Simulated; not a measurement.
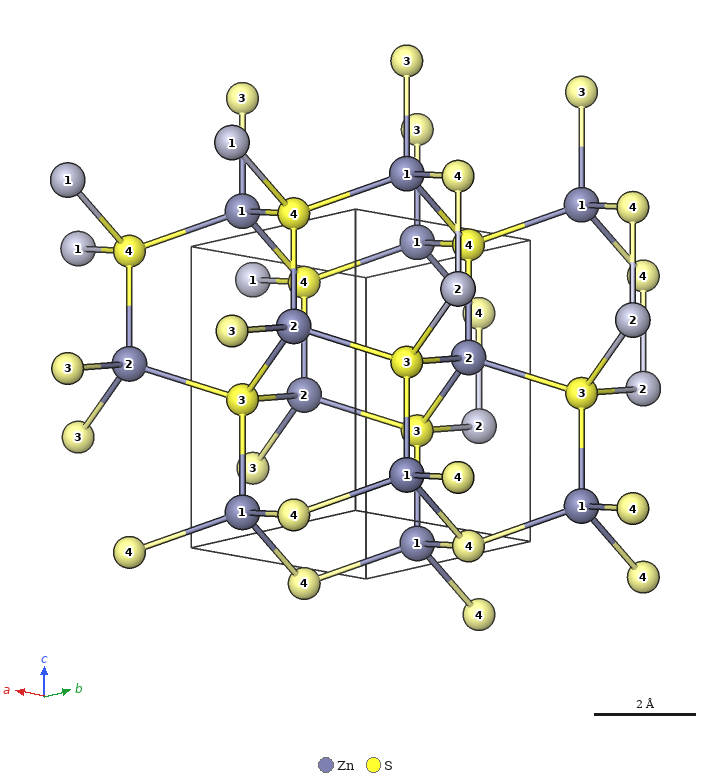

**Figure 1.** The structure as given in the input (ball-and-stick view of the cell of the calculation, repeated 2 × 2 × 1, seen at an oblique angle; neighbours outside the cell are drawn fainter; atoms are numbered from 1 in the order of the input).

Geometry relaxation of ZnS

The run: geometry relaxation of ZnS (4 atoms in the cell). Method and program: DFT r2SCAN, scalar-relativistic, plane waves, PAW, no spin polarisation.

The structure derives from a Materials Project entry. It belongs to a series of runs on one base structure; here: equal strain along all axes, cell held, atoms relaxed: +2.0 %. Figures and captions count atoms from 1; the log counts them from 0 in places.

**The program's output**
```
Warning: output.stress: scf.convergence.dr2_threshold = 6.4e-8 eV (the default of a walk held to its f_tol) is looser than the 4e-10 eV advised for a printed stress (1e-10 eV for each atom of the cell: 4). What an SCF threshold leaves in a stress goes as its square root, and in the free energy as the threshold itself, and one threshold admits the most on a small cell: of the crystals measured, under no hybrid functional and no lock of the moments, on runs that ended without the residual-converged pass, on stresses that held no estimate of that error, the worst erred by over 100 MPa in a component at 1e-7 eV an atom and by under 5 at 1e-10. Every solve of this run answers to scf.convergence.dr2_threshold, and the tensor of one is reported: a single SCF on the reported geometry and on this run's grids (its basis.xc_grid and basis.ecutrho_ratio typed), with scf.convergence.dr2_threshold at 4e-10 eV or tighter, prints it and tightens no other solve. Else set scf.convergence.dr2_threshold to 4e-10 eV or tighter. The threshold is an SCF's pass mark: one that does not reach it within its budget of iterations ends unconverged, or closes short of it on a stop that the run arms, and scf.convergence.dr2_threshold's page says what that costs each kind of run
Engine: dft, x86_64-unknown-linux-gnu
Pseudopotentials: kind: paw
Pseudopotential: Zn, paw, valence charge 12, recommended cutoff 500 eV (meta_gga), Zn.paw
Pseudopotential: S, paw, valence charge 6, recommended cutoff 500 eV (meta_gga), S.paw
Functional definition: r2SCAN
  parameter k0 = 0.174
  parameter k1 = 0.065
  parameter a1 = 4.9479
  exchange = r2scan_x(k0 = k0, k1 = k1, a1 = a1)
  correlation = r2scan_c
Crystal: 4 atoms, lattice volume = 83.158 Å³
Basis set: ecut = 500 eV, 2093 PW (Γ), exchange–correlation on 120×120×192 points (64 copies of the dense FFT grid, shifted against one another)
Bands: 22, of which v1, the nominal top of the filled ones, is band 18 counted from 1 (17 counted from 0)
Symmetry: 12 space group operations
Space group: P63mc (ITA 186), of the structure as read, at distance tolerance 4.4e-5 Å
k-points: 21 of 144 (time reversal used)
Non-local potential: Zn, projectors of the file, l = 0: 2, l = 1: 2, l = 2: 3, l = 3: 1
Non-local potential: S, projectors of the file, l = 0: 2, l = 1: 2, l = 2: 2
PAW form: soft (Blöchl's): semilocal exchange-correlation on the pseudo side does not see the compensation charge
PAW frozen core: Zn, regenerated for the run's functional (the file was generated under x = pbe(κ = 0.804, μ = 0.2195149727645171), c = pbe(β = 0.06672455060314922))
PAW frozen core: S, regenerated for the run's functional (the file was generated under x = pbe(κ = 0.804, μ = 0.2195149727645171), c = pbe(β = 0.06672455060314922))
PAW one-centre angular grid: Zn, 590 points (default); XC on 261 of its mesh's 2673 points in the sphere
PAW one-centre angular grid: S, 302 points (default); XC on 160 Gauss nodes
Initial density: superposition of atomic densities (neutral atoms: chi_scale 0, normalization atom), corrected by the library's trained network
Initial wavefunctions: pseudopotential atomic-orbital guess
Functional: x = r2scan, c = r2scan; τ floored in thin density (d = 2e-4 eV/Å³)
SCF iter   1: F=—  HF=-8466.831419 eV  |F-HF|=—  |Δ(HF+E_count)|=         —  Δρ=1.51e-2  dr2=9.22e-2  dr2_τ=1.09e-2  ethr=1.77e-3  ⟨swp⟩=6.0  Hψ=2225  notcnv=0
preconditioner: auto → Resta (q_TF=auto, 2.373 Å⁻¹)  ε∞=5.8  [insulator: Δε(μ)=2.479 eV  Ē_g=11.187 eV  σ=0.020 eV  W_gap=1.00  n_scr=22 (ndim 8)  ℏωp=24.4 eV  f_vac=0.049  D(μ)=0.00/eV (n_scr^D=0)  ε∞_Penn≈5.8]
SCF iter   2: F=—  HF=-8466.826897 eV  |F-HF|=—  |Δ(HF+E_count)|=   4.52e-3  Δρ=2.38e-3  dr2=3.00e-3  dr2_τ=5.09e-4  ethr=2.56e-4  ⟨swp⟩=2.3  Hψ=1063  notcnv=0
SCF iter   3: F=—  HF=-8466.823854 eV  |F-HF|=—  |Δ(HF+E_count)|=   3.04e-3  Δρ=3.21e-3  dr2=3.97e-3  dr2_τ=2.83e-5  ethr=8.34e-6  ⟨swp⟩=2.0  Hψ=884  notcnv=0
SCF iter   4: F=—  HF=-8466.823559 eV  |F-HF|=—  |Δ(HF+E_count)|=   2.95e-4  Δρ=7.49e-4  dr2=2.49e-4  dr2_τ=6.80e-6  ethr=8.34e-6  ⟨swp⟩=2.7  Hψ=707  notcnv=0
SCF iter   5: F=—  HF=-8466.823599 eV  |F-HF|=—  |Δ(HF+E_count)|=   4.03e-5  Δρ=1.70e-4  dr2=1.95e-5  dr2_τ=4.94e-7  ethr=6.91e-7  ⟨swp⟩=2.0  Hψ=841  notcnv=0
SCF iter   6: F=-8466.823607 eV  HF=-8466.823606 eV  |F-HF|=4.59e-7  |Δ(HF+E_count)|=   7.50e-6  Δρ=4.37e-5  dr2=9.68e-7  dr2_τ=6.39e-9  ethr=4.44e-9  ⟨swp⟩=4.1  Hψ=2337  notcnv=0
SCF 1 converged in 6 iterations: F = -8466.823607 eV  dr2 = 9.68e-7
  greatest PAW one-centre occupation: 0.983 electrons in one spin orbital (limit 2), on the Zn atom at site 1 (counted from 0), in its partial waves of l = 2
relax step   1: F+E_penalty+E_count = -8466.82360693 eV  Δ(F+E_penalty+E_count) = +0.000e0 eV  max|allowed force component| = 1.016e-2 eV/Å  Δτ_max = 0.0000 Å  (6 SCF iters, dr2 threshold 1.60e-6 eV, accepted)
Initial density: handed on by an earlier stage of this run
Initial wavefunctions: those handed on with the density
iter 1 solved again at ethr=5.27e-9 eV; its pass at ethr=3.10e-3 eV (dr2=1.90e-6 eV) is discarded
SCF iter   1: F=—  HF=-8466.823616 eV  |F-HF|=—  |Δ(HF+E_count)|=         —  Δρ=6.23e-5  dr2=1.88e-6  dr2_τ=2.63e-6  ethr=5.27e-9  ⟨swp⟩=2.0  Hψ=1490  notcnv=0
preconditioner: auto → Resta (q_TF=auto, 2.373 Å⁻¹)  ε∞=5.9  [insulator: Δε(μ)=2.499 eV  Ē_g=11.006 eV  σ=0.020 eV  W_gap=1.00  n_scr=22 (ndim 8)  ℏωp=24.4 eV  f_vac=0.045  D(μ)=0.00/eV (n_scr^D=0)  ε∞_Penn≈5.9]
SCF iter   2: F=—  HF=-8466.823618 eV  |F-HF|=—  |Δ(HF+E_count)|=   2.17e-6  Δρ=3.31e-5  dr2=5.23e-7  dr2_τ=9.22e-9  ethr=5.24e-9  ⟨swp⟩=2.0  Hψ=804  notcnv=0
SCF iter   3: F=-8466.823618 eV  HF=-8466.823618 eV  |F-HF|=1.53e-8  |Δ(HF+E_count)|=   2.38e-7  Δρ=9.06e-6  dr2=4.69e-8  dr2_τ=1.18e-9  ethr=1.78e-10  ⟨swp⟩=3.0  Hψ=2050  notcnv=0
SCF 2 converged in 3 iterations: F = -8466.823618 eV  dr2 = 4.69e-8
relax step   2: F+E_penalty+E_count = -8466.82361835 eV  Δ(F+E_penalty+E_count) = -1.142e-5 eV  max|allowed force component| = 7.122e-3 eV/Å  Δτ_max = 0.0003 Å  (3 SCF iters, accepted)
iter 1 solved again at ethr=1.30e-10 eV; its pass at ethr=3.10e-3 eV (dr2=4.69e-8 eV) is discarded
SCF iter   1: F=—  HF=-8466.823618 eV  |F-HF|=—  |Δ(HF+E_count)|=         —  Δρ=9.06e-6  dr2=4.69e-8  dr2_τ=1.18e-9  ethr=1.30e-10  ⟨swp⟩=1.0  Hψ=2037  notcnv=0
SCF iter   2: F=-8466.823618 eV  HF=-8466.823618 eV  |F-HF|=9.96e-9  |Δ(HF+E_count)|=   1.32e-8  Δρ=4.14e-6  dr2=1.68e-8  dr2_τ=2.44e-10  ethr=1.30e-10  ⟨swp⟩=4.0  Hψ=1568  notcnv=0
SCF 3 converged in 2 iterations: F = -8466.823618 eV  dr2 = 1.68e-8
```

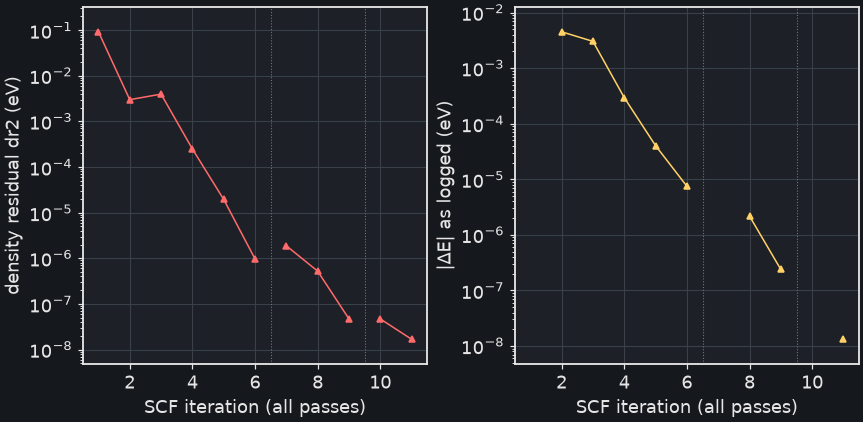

**Figure 2.** Convergence of the self-consistent field: density residual dr2 and size of the energy change against the SCF iteration. Dotted lines part the SCF passes that the log prints in full.

```
SCF converged after 2 iterations
Free energy (F): -8466.823618 eV
Harris-Foulkes:  -8466.823618 eV  (|F-HF|=9.96e-9)
Internal energy: -8466.823618 eV  (E = F + TS)
E sigma→0 (E₀):  -8466.823618 eV
Fermi energy:    6.113461 eV
--- Per-component energies (eV) ---
  E_band       = -22.887600
  E_kinetic    = 472.086226
  E_local      = -4167.115573  (includes V_loc(G=0)·N_el)
  E_nonlocal   = 1294.349076
  E_hartree    = 1745.992649
  E_xc         = -429.746990
  E_vxc        = -293.898791  (∫ρ·V_xc dr)
  E_paw        = -4921.392642  (= ΣΔE_a)
  E_vpaw       = -834.853642  (= ΣTr[D̂ρ^β])
  E_aug_tail   = -0.000125  (compensation charges beyond the density's cutoff)
  E_vtau       = 14.558082  (kinetic-family band-sum trace: ∫τ·v_τ [+ j·A + Jᵃ·Aᵃ] dr)
  E_ewald      = -2460.411470
  E_core_change = -0.584771  (= ΣΔE_core)
  E_smearing   = -0.000000  (= −TS)
  E_closure    = 0.000000  (closes the sum)
  Σ components = -8466.823618   (vs F -8466.823618, Δ=0.00e0)
--- Forces (eV/Å), atoms counted from 1 ---
  atom   1  Zn     0.00000000     0.00000000    -0.00717471
  atom   2  Zn    -0.00000000    -0.00000000    -0.00717471
  atom   3  S      0.00000000     0.00000000     0.00712988
  atom   4  S     -0.00000000    -0.00000000     0.00712988
  max |Σ_I F_I| component: 8.97e-5 eV/Å
--- Stress (GPa, compression-positive) ---
       -4.052827       0.000000      -0.000000
        0.000000      -4.052827       0.000000
       -0.000000      -0.000000      -4.171469
  P = ⅓ Tr σ = -4.0924 GPa (-40.924 kbar)
--- Band table (eV; the first three rows and the last of 21) ---
  k-point 0: bands = ["-8.4726", "-7.6179", "-1.4494", "-1.4376", "-1.4376", "-1.3578", "-1.3578", "-1.0148", "-1.0148", "-0.9492", "-0.9492", "-0.8026", "-0.2091", "4.0297", "4.0297", "4.7887", "4.8639", "4.8639", "7.3629", "8.3609", "11.6779", "11.6779"]
  k-point 1: bands = ["-8.3628", "-7.7613", "-1.4480", "-1.4290", "-1.4290", "-1.3728", "-1.3728", "-1.1734", "-1.0029", "-1.0029", "-0.9564", "-0.9564", "0.6375", "3.7535", "4.1438", "4.1438", "4.7326", "4.7326", "8.2293", "8.5106", "11.6053", "11.7688"]
  k-point 2: bands = ["-8.0785", "-8.0785", "-1.4040", "-1.4040", "-1.4040", "-1.4040", "-1.3972", "-1.3972", "-0.9774", "-0.9774", "-0.9774", "-0.9774", "2.1082", "2.1082", "4.4296", "4.4296", "4.4296", "4.4296", "8.7750", "8.7750", "12.0407", "12.0407"]
  k-point 20: bands = ["-7.3924", "-7.3924", "-1.2985", "-1.2985", "-1.2761", "-1.2761", "-1.0725", "-1.0725", "-1.0132", "-1.0132", "-0.6882", "-0.6882", "0.3272", "0.3272", "2.0064", "2.0064", "3.5956", "3.5956", "9.7568", "9.7568", "11.5638", "11.5638"]
--- Relaxed structure (2 steps of the walk, 2 accepted, 0 SCFs on fresh bases) ---
  F+E_penalty+E_count = -8466.82361835 eV   max|allowed force component| = 7.122e-3 eV/Å
  atoms:
    - { symbol: Zn, position: [0.33333333333333326, 0.6666666666666665, 0.0002927154870410512] }
    - { symbol: Zn, position: [0.6666666666666666, 0.33333333333333326, 0.5002927154870411] }
    - { symbol: S, position: [0.33333333333333326, 0.6666666666666665, 0.3747072845129589] }
    - { symbol: S, position: [0.6666666666666666, 0.33333333333333326, 0.8747072845129592] }
```

**Trajectory as extended XYZ (Å, eV, eV/Å), 2 frames, from step=1 to step=2**
```
4
Lattice="3.8826 0.0000 0.0000 -1.9413 3.3625 0.0000 0.0000 0.0000 6.3697" Properties=species:S:1:pos:R:3:forces:R:3 step=1 energy=-8466.82361
Zn    0.0000    2.2416    0.0022    0.0000   0.0000  -0.0102
Zn    1.9413    1.1208    3.1870    0.0000   0.0000  -0.0102
S     0.0000    2.2416    2.3864    0.0000   0.0000   0.0101
S     1.9413    1.1208    5.5713    0.0000   0.0000   0.0101
4
Lattice="3.8826 0.0000 0.0000 -1.9413 3.3625 0.0000 0.0000 0.0000 6.3697" Properties=species:S:1:pos:R:3:forces:R:3 step=2 energy=-8466.82362
Zn    0.0000    2.2416    0.0019    0.0000   0.0000  -0.0072
Zn    1.9413    1.1208    3.1867    0.0000   0.0000  -0.0072
S     0.0000    2.2416    2.3868    0.0000   0.0000   0.0071
S     1.9413    1.1208    5.5716    0.0000   0.0000   0.0071
```

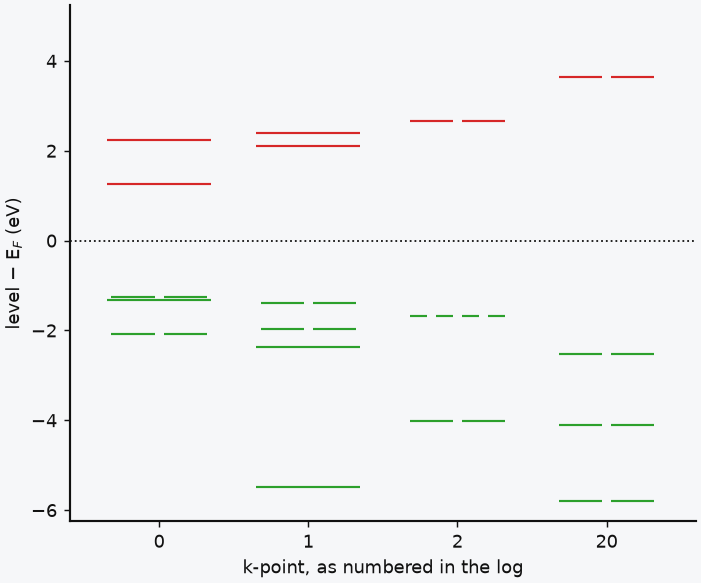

**Figure 3.** Kohn–Sham levels near the Fermi level (dotted) at the few k-points that the log prints; levels within 0.02 eV of each other stand side by side. Among these points the highest filled and lowest empty levels are 2.50 eV apart, which is the gap on the mesh.

The run was set up as follows.

**The input**
```yaml
crystal:
  lattice:
    - [3.8826489777, 0.0, 0.0]
    - [-1.9413244888, 3.3624726487, 0.0]
    - [0.0, 0.0, 6.3696988949]
  atoms:
    - { symbol: Zn, position: [0.3333333333, 0.6666666667, 0.0003440772] }
    - { symbol: Zn, position: [0.6666666667, 0.3333333333, 0.5003440772] }
    - { symbol: S, position: [0.3333333333, 0.6666666667, 0.3746559228] }
    - { symbol: S, position: [0.6666666667, 0.3333333333, 0.8746559228] }
basis:
  ecutwfc: 500
kpoints:
  mp_grid: { grid: [6, 6, 4] }
hamiltonian:
  xc: r2scan
scf:
  occupations: { method: gaussian, width: 0.02 }
output:
  forces: true
  stress: true
  eigenvalues: true
relax:
  adjacent_minimum: "off"
  f_tol: 0.008
  max_steps: 40
```

Command:
```bash
dft run input.yaml --threads 1 --pin off --max-ram 2560MiB --backend cpu --events-out ev --progress --plain --runs-dir out
```

**Results in brief**

- outcome: converged
- space group (tolerance 0.01 Å): P6₃mc (186)
- electrons treated: 36
- free energy: −8466.8236 eV
- Fermi energy: 6.113 eV
- gap on the k-point mesh: 2.50 eV
- pressure: −4.09 GPa
- final volume: 83.16 Å³
- largest force (length of the vector) at the end: 0.007 eV/Å
- final cell: a = 3.883 Å, b = 3.883 Å, c = 6.370 Å, α = 90.00°, β = 90.00°, γ = 120.00°
- hardware: 1 thread of Intel Xeon @ 2.50GHz (Skylake/Cascade Lake), 32 GiB of memory available, shared host
- wall time: 23 s
- peak memory: 0.57 GiB

The program warns: the SCF threshold is looser than advised for the printed stress.
